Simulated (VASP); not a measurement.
This input was run:

POSCAR:
```
TiNCl                                   
1.0
    3.2568974190      0.0000000000      0.0000000000
    0.0000000000      3.9388961030      0.0000000000
    0.0000000000      0.0000000000      7.7886424326
  Ti              N               Cl            
     2     2     2
Direct
     0.0000000000000000    0.5000000000000000    0.0988374985633391
     0.5000000000000000    0.0000000000000000    0.9011625014366609
     0.5000000000000000    0.5000000000000000    0.9502818222093620
     0.0000000000000000    0.0000000000000000    0.0497181777906381
     0.5000000000000000    0.5000000000000000    0.3339374587995310
     0.0000000000000000    0.0000000000000000    0.6660625412004689
```

INCAR.step1:
```
SYSTEM = TiNCl
PREC = Accurate ; ENCUT = 520
EDIFF = 1E-6 ; ISMEAR = 0
SIGMA = 0.03 ; LREAL = .False.
LASPH = .True. ; NELM = 80
ALGO = Fast ; ISIF = 2
LWAVE = .False. ; LCHARG = .True.
LMAXMIX = 4 ; GGA = PS
KPAR = 2
```

KPOINTS.step1:
```
regular mesh
0
Gamma
  8 8 4
  0 0 0
```

INCAR.step2:
```
SYSTEM = TiNCl
PREC = Accurate ; ENCUT = 520
EDIFF = 1E-6 ; ISMEAR = -5
SIGMA = 0.03 ; LREAL = .False.
LASPH = .True. ; NELM = 80
ALGO = Fast ; ISIF = 2
LWAVE = .False. ; LCHARG = .False.
LMAXMIX = 4 ; GGA = PS
LORBIT = 11 ; KPAR = 2
NEDOS = 1001 ; ICHARG = 11
```

KPOINTS.step2:
```
regular mesh
0
Gamma
  12 12 6
  0 0 0
```

System: TiNCl, space group Pmmn, 6 atoms in the cell.

VASP; PBEsol, VASP PAW PBE potentials, release 64 (Ti_sv, N, Cl), no spin polarisation, no spin-orbit coupling, 8×8×4 k mesh in the self-consistent step, 520 eV cutoff.

Predict the main features of the density of states.

There is a gap; over the k points computed it is 0.54 eV. By projected weight, the top eV of the valence band is N (65 %) and Ti (28 %); the bottom eV of the conduction band is Ti (87 %). The tallest peak in the window is at −4.4 eV; by projected weight it is Cl (34 %), N (33 %) and Ti (33 %).

The density of states was taken on a 12×12×6 mesh with the tetrahedron method. The PAW data sets were made with another functional. LDA, GGA and most meta-GGA functionals understate gaps.

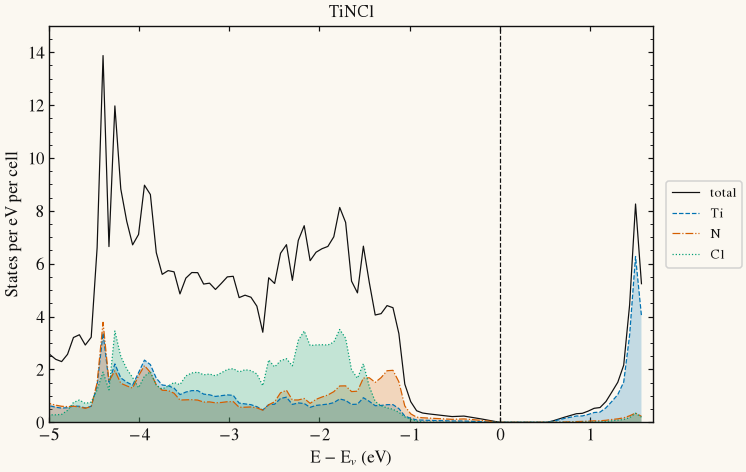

Density of states. Energies are counted from the top of the valence band. The partial curves are projected inside the PAW spheres; the rest of the total lies in parts that aren't drawn and between the spheres.

Run time: the VASP run behind this (6 atoms in its input) took 13 min on 2 MPI ranks of AMD EPYC 7R13 (Zen 3). Command: `mpirun -np 2 vasp_std > vasp.out`. The host was shared with other jobs.
